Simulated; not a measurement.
ZrSe$_{2}$: several calculations on one system

Part 1: A change

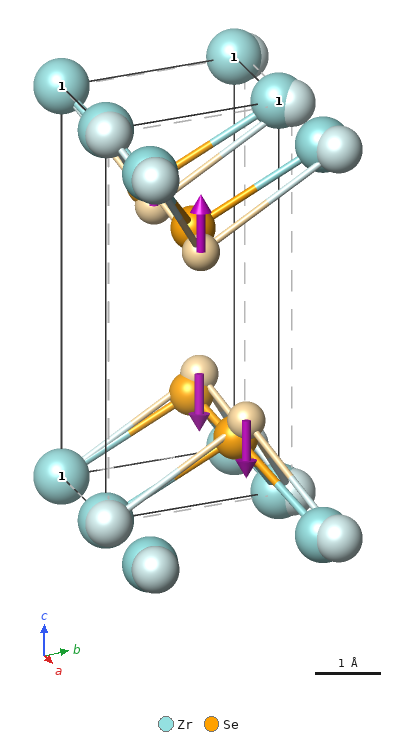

A symmetric starting cell of ZrSe₂, drawn pale, and a changed version of it, drawn solid. The purple arrows show how the atoms are displaced (without the part that the change of the cell carries along), magnified 3 times. Besides, the cell is strained by +0.4 % along c and −5.6 % across it (volume −10.7 %). The picture is a ball-and-stick view of the cell of the calculation, repeated 2 × 1 × 1 with one cell outlined, seen slightly off an axis.

All numbers below come from DFT PBE, scalar-relativistic, plane waves, PAW. (plane-wave cutoff 420 eV; k-point mesh 12 × 12 × 6; occupations gaussian; smearing width 0.05 eV; no spin polarisation)

**Describe the displacements and the computed response.**

The Se atoms are displaced by 0.31 Å relative to the cell. No relaxation follows. The starting cell wasn't computed here and needn't be at equilibrium, so the pressure needn't be due to the change alone. The pressure is 38.9 GPa (not all of it need come from the change, since the unchanged cell can be under pressure at this level too). The principal stresses (compression positive) are 36.0 GPa along c and 40.3 GPa across it. The largest forces, 6.2 eV/Å, act on 2 Se atoms of the calculation's cell. The forces point straight back along the displacements (cosine −1.00). Among the bonded contacts that change: Se–Zr 2.684 → 2.415 Å. The space group stays P-3m1 (No. 164).

Part 2: A change

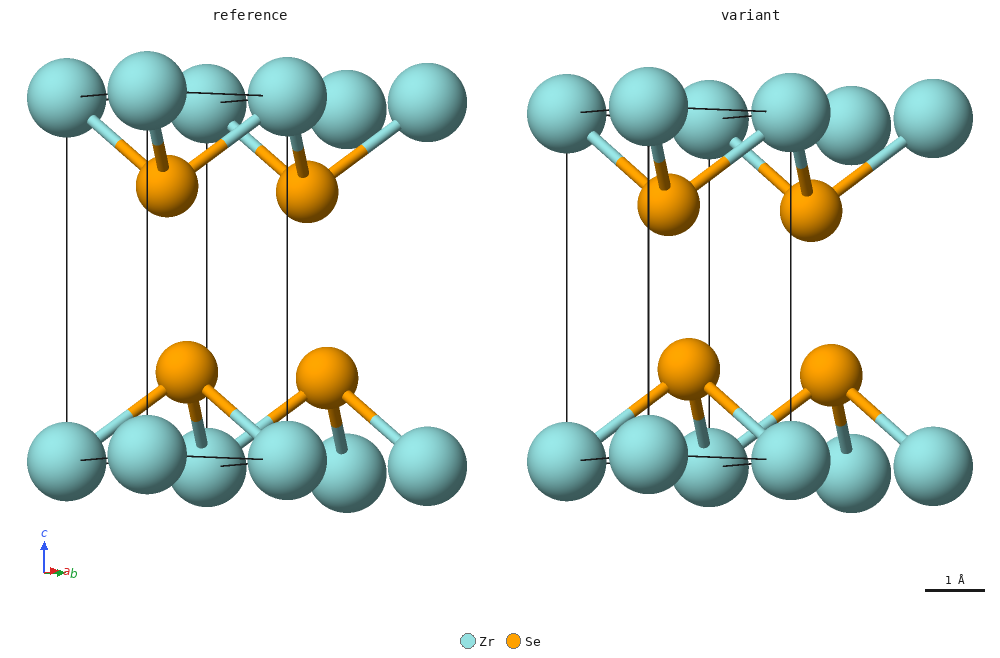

Left: a symmetric starting cell of ZrSe2. Right: the same structure after one change, at the same scale. A ball-and-stick model of the cell of the calculation, repeated 1 × 2 × 1 with one cell outlined, seen from a free direction.

The calculation used DFT PBE, scalar-relativistic, plane waves, PAW. Set-up: plane-wave cutoff 420 eV; k-point mesh 12 × 12 × 6; occupations gaussian; smearing width 0.05 eV; no spin polarisation.

**What was changed?**

The cell is strained by −4.4 % along c and +1.6 % across it (volume −1.2 %) and the Se atoms are displaced by 0.12 Å relative to the cell. No relaxation follows. The starting cell wasn't computed here and needn't be at equilibrium, so the pressure needn't be due to the change alone.

**And its effect?**

Near-neighbour distances before and after: Se–Zr 2.684 → 2.742 Å. The space group stays P-3m1 (No. 164). The pressure is −2.2 GPa (not all of it need come from the change, since the unchanged cell can be under pressure at this level too). The principal stresses (compression positive) are −0.1 GPa along c and −3.2 GPa across it. The largest forces, 0.59 eV/Å, act on 2 Se atoms of the calculation's cell. The forces point straight back along the displacements (cosine −1.00).

Part 3: Distortion

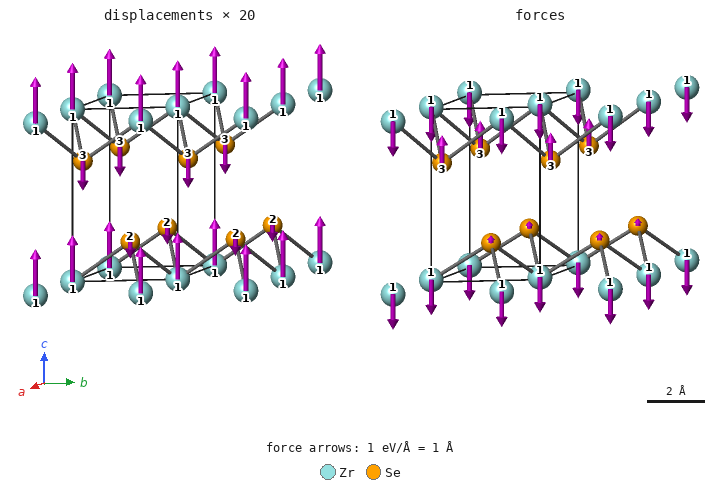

Left: a symmetric starting cell of ZrSe$_{2}$, with purple arrows for the displacements applied to it (without the part that the change of the cell carries along). Right: the displaced structure with the computed forces. Besides, the cell is strained by +0.3 % along c and +3.3 % across it (volume +6.9 %). Style: ball-and-stick. Shown: the cell of the calculation, repeated 2 × 2 × 1 with one cell outlined, slightly off an axis.

The calculation used DFT PBE, scalar-relativistic, plane waves, PAW. Set-up: plane-wave cutoff 420 eV; k-point mesh 12 × 12 × 6; occupations gaussian; smearing width 0.05 eV; no spin polarisation.

**Where do the forces point?**

Atoms are displaced by up to 0.08 Å (root mean square over those that move 0.06 Å) relative to the cell: Se3 0.05 Å along −c, Zr1 0.08 Å along +c. No relaxation follows. The starting cell wasn't computed here and needn't be at equilibrium, so the pressure needn't be due to the change alone. The pressure is −3.2 GPa (not all of it need come from the change, since the unchanged cell can be under pressure at this level too). The principal stresses (compression positive) are −1.4 GPa along c and −4.1 GPa across it. The largest force is 1.3 eV/Å, on Zr1, along −c. The forces point straight back along the displacements (cosine −0.99). Near-neighbour distances before and after: Se–Zr 2.684 → 2.682 to 2.825 Å. The space group (tolerance 0.01 Å) goes from P-3m1 (No. 164) to P3m1 (No. 156).

Part 4: Distortion

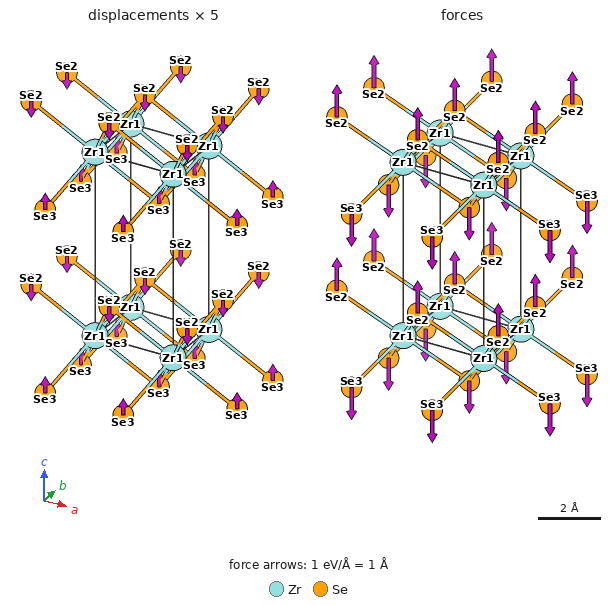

Left: a symmetric starting cell of ZrSe₂, with purple arrows for the displacements applied to it (without the part that the change of the cell carries along). Right: the displaced structure with the computed forces. Besides, the cell is strained by −5.5 % along c and +3.5 % across it (volume +1.1 %). A ball-and-stick model of the cell of the calculation, seen slightly off an axis.

Level of theory: DFT LDA, scalar-relativistic, plane waves, PAW. Settings: plane-wave cutoff 420 eV; k-point mesh 12 × 12 × 6; occupations gaussian; smearing width 0.05 eV; no spin polarisation.

### Where do the forces point?

The Se atoms are displaced by 0.12 Å relative to the cell: Se3 0.12 Å along +c. No relaxation follows. The starting cell wasn't computed here and needn't be at equilibrium, so the pressure needn't be due to the change alone. The pressure is 0.5 GPa (not all of it need come from the change, since the unchanged cell can be under pressure at this level too). The principal stresses (compression positive) are 5.2 GPa along c and −1.8 GPa across it. The largest forces, 1.1 eV/Å, act on Se2 and Se3; on Se2 it points along +c. The forces point straight back along the displacements (cosine −1.00). Among the bonded contacts that change: Se–Zr 2.684 → 2.638 Å. The space group stays P-3m1 (No. 164).

Wall times with 3 atoms in the input: PBE single point (3 runs), 17 to 30 s each; LDA single point, 22 s. They ran on one thread (processor not recorded). Launch command: `dft run input.yaml --threads 1 --pin off --max-ram 1331MiB --backend cpu --events-out ev --progress --plain --runs-dir out`. This isn't a like-for-like benchmark. The program was a development build.
